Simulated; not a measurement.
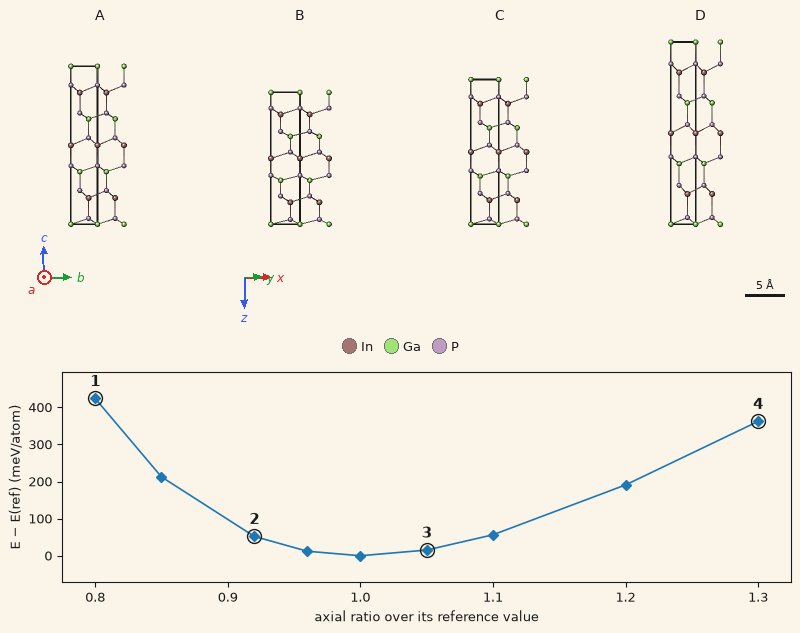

A crystal of InGaP2 (R3m): the ratio of the cell's length along z to its lengths across, counted as 1 for the reference, is changed at fixed volume (a c/a path), with the atoms kept at their fractional coordinates. x, y and z are the Cartesian axes of the input. The frames are shuffled; the numbered points of the plot belong to them. Style: ball-and-stick. Shown: the conventional cell (3 times the calculation's cell), repeated 2 × 2 × 1 with one cell outlined, along the a axis. Lengths and directions refer to the drawn axes.

Computed with an electronic-structure code, DFT PBE, scalar-relativistic, plane waves, PAW. Set-up: plane-wave cutoff 420 eV; k-point mesh 12 × 12 × 12; occupations gaussian; smearing width 0.2 eV; no spin polarisation. Energies (free energies at the smearing named) are counted from the cell as listed in its source, which wasn't relaxed.

**Which frame belongs to which numbered point?**

Point 1 is frame B (the relative ratio 0.80, 424 meV/atom); 2 is frame C (the relative ratio 0.92, 52 meV/atom); 3 is frame A (the relative ratio 1.05, 15 meV/atom); 4 is frame D (the relative ratio 1.30, 362 meV/atom). The lowest computed point lies at the relative ratio 1.00 (0 meV/atom). The distortion keeps the space group R3m. At the relative ratio 1.30 the cell of the drawing goes a 4.055 → 3.715 Å, b 4.055 → 3.715 Å, c 19.903 → 23.707 Å. The band gap on the mesh, 0.55 eV in the reference, closes at 1.20, 1.30.

Cost: 9 of the runs behind this (PBE single point; inputs of 4 atoms) took 34 to 38 s of wall time each (median 36 s), on one thread of Intel Xeon at 2.7 GHz. Launch command: `dft run input.yaml --threads 1 --pin off --max-ram 2560MiB --backend cpu --events-out ev --progress --plain --runs-dir out`. The hosts were shared, so the times are rough. The program was a development build.
